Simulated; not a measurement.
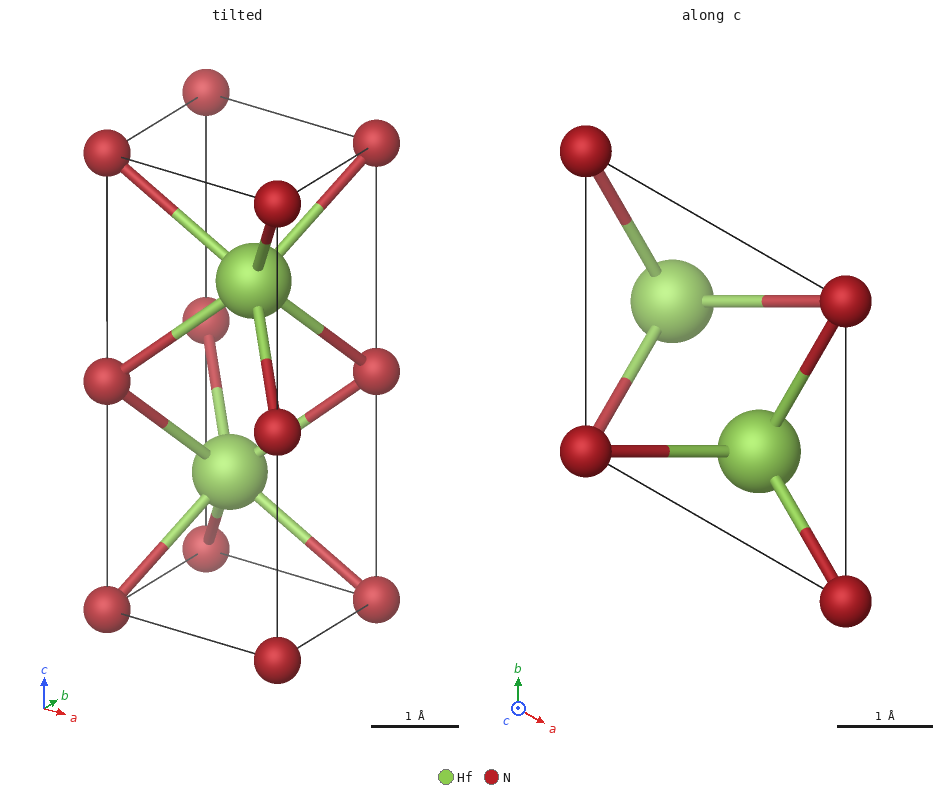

This ball-and-stick model is shown slightly off an axis and along the c axis. The parallelepiped is the conventional unit cell.

HfN, anti-NiAs type, space group P6_3/mmc (No. 194), a = 3.159 Å, b = 3.159 Å, c = 5.451 Å, α = 90.00°, β = 90.00°, γ = 120.00°. The model was built from a structure listed in the Materials Project. Earlier steps of the study may have refined or changed the cell and positions. An electronic-structure calculation with the program was run on it.

This one geometry was computed with an electronic-structure code (DFT, plane waves, PAW) at four levels of theory: r2SCAN, PBE, PBE with spin-orbit coupling and LDA.

Which level gives the highest pressure at this volume, and what does that say about its equilibrium volume?

Answer. Highest: PBE (0.0 GPa) and PBE with spin-orbit coupling (-0.4 GPa), which points to the largest equilibrium volume. Lowest, with the smallest volume: LDA (-14.4 GPa). Levels within 0.5 GPa of each other can't be told apart.

How does the band gap change with the level of theory?

Answer. All levels give a metal.

Collect the results in a table.

Answer.
| level | cutoff (eV) | k-mesh of the run's cell | gap (eV) | pressure (GPa) |
| --- | --- | --- | --- | --- |
| r2SCAN | 500 | 18×18×8 | metal | -3.9 |
| PBE | 420 | 18×18×8 | metal | 0.0 |
| PBE with spin-orbit coupling | 420 | 18×18×8 | metal | -0.4 |
| LDA | 420 | 18×18×8 | metal | -14.4 |

Gaps are taken on the k-mesh, the band path or extra points of each run.

Wall times with 4 atoms in the input: LDA single point, 71 s; PBE single point, 71 s; r2SCAN single point, 1.8 min; PBE single point with spin-orbit coupling, 3.4 min. They ran on one thread of Arm Neoverse V2. Launch command: `dft run input.yaml --threads 1 --pin off --max-ram 2560MiB --backend cpu --events-out ev --progress --plain --runs-dir out`. The times give a sense of scale, and aren't a controlled comparison. The hosts were shared, and the program was a development build.
